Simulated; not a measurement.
System: TiB₂, space group P6/mmm (No. 191).

The given structure:
```xyz
3
Lattice="3.0292 0.0000 0.0000 -1.5146 2.6234 0.0000 0.0000 0.0000 3.2284" Properties=species:S:1:pos:R:3 pbc="T T T"
Ti    0.0000    0.0000    0.0000
B     0.0000    1.7489    1.6142
B     1.5146    0.8745    1.6142
```

Computed with an electronic-structure code: periodic Kohn-Sham DFT of a crystal at fixed atoms, scaled to the stated factor times the given cell; pressure positive in compression, energy less spherical unpolarised free atoms. Level: PBEsol.

```tsv
setting	value
method	all-electron LAPW
relativity	scalar
k mesh	14×14×11
occupations	Fermi–Dirac
smearing width	0.03 eV
basis error target	1 (meV/atom)
nucleus	Gaussian
```

V(given) is 8.55 Å³/atom.

Predict the energy less free atoms and pressure against V/V(given). The V/V(given) takes the values 0.94, 0.98, 1.01, 1.04.

The energy less free atoms is −8.2528 eV/atom at V/V(given) 0.94 and −8.2414 eV/atom at 1.04; the lowest computed point is at V/V(given) 0.98 (−8.2652 eV/atom). The pressure falls from 12.1 GPa at V/V(given) 0.94 to −14.2 GPa at 1.04, and changes sign near 0.98.

| V/V(given) | energy less free atoms (eV/atom) | pressure (GPa) |
| --- | --- | --- |
| 0.94 | −8.2528 | 12.1 |
| 0.98 | −8.2652 | 0.0 |
| 1.01 | −8.2590 | −7.6 |
| 1.04 | −8.2414 | −14.2 |

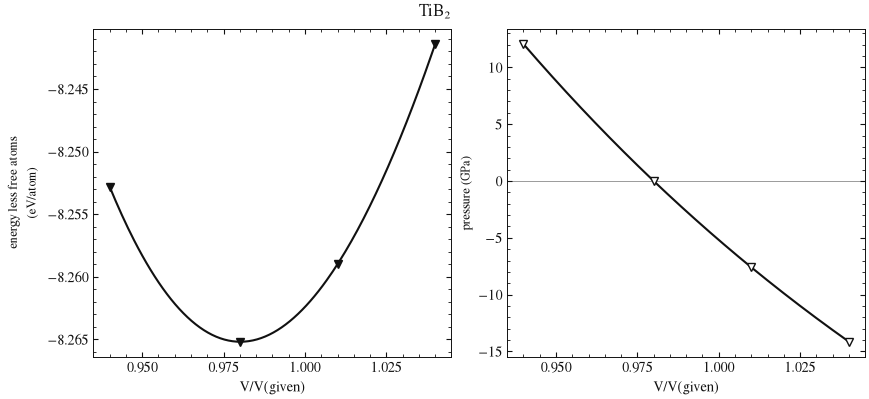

Caveats: the atomic fractions, and in a volume scan the shape, are frozen while scaling, which makes layered, chain and framework solids too stiff.

Timing: 4 timed runs behind this (inputs of 3 atoms) needed 14 to 16 s of wall time each, on one thread of Intel Xeon Platinum 8488C (Sapphire Rapids). Launch command: `dft run input.yaml --threads 1 --pin off --max-ram 4096MiB --backend cpu --events-out ev --progress --plain --runs-dir out`. The hosts were shared, and the program was a development build.
